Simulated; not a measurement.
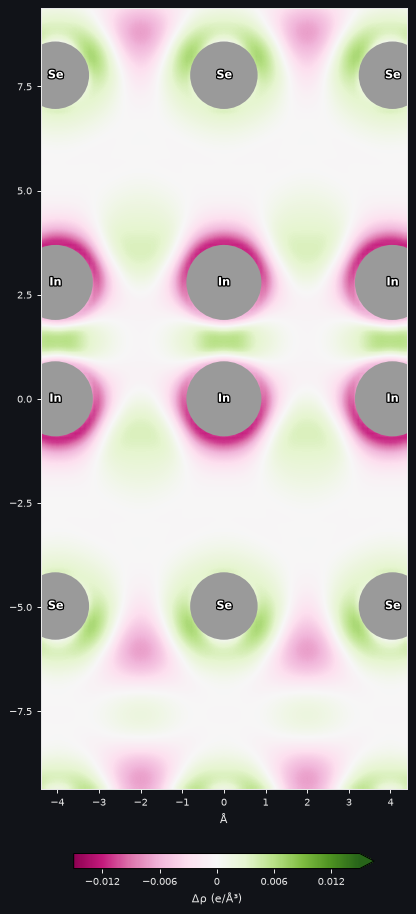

InSe: difference of two self-consistent densities at the same geometry, ρ(r2SCAN) − ρ(PBE), on the (010) plane of the conventional cell. Grey discs cover the cores, where the PAW densities can't be compared. Cores are masked to 0.9 Å (In) and 0.8 Å (Se).

Space group P-6m2. The cell comes from a database of computed structures, not from a measurement.

Both runs: unnamed code, scalar-relativistic, plane waves and PAW, same cutoff, k-points and PAW files (made with PBE).

Question: How does the change of level move the electrons?

Answer: Against PBE, and outside the masked cores, the largest gain, 0.009 e/Å³, lies 0.9 Å from a selenium nucleus, and the largest loss lies at the edge of the masked core of In.
Bader charges are In +0.70 and Se −0.70 e with PBE and In +0.77 and Se −0.77 e with r2SCAN.
At this volume the pressure is 1 GPa with PBE and 0 GPa with r2SCAN.
The gap on the mesh is 0.73 eV with PBE and 1.14 eV with r2SCAN.

Run times: 61 s (r2SCAN) and 52 s (base cell), on 2 threads of Intel(R) Xeon(R) Platinum 8488C (Sapphire Rapids) (shared host).
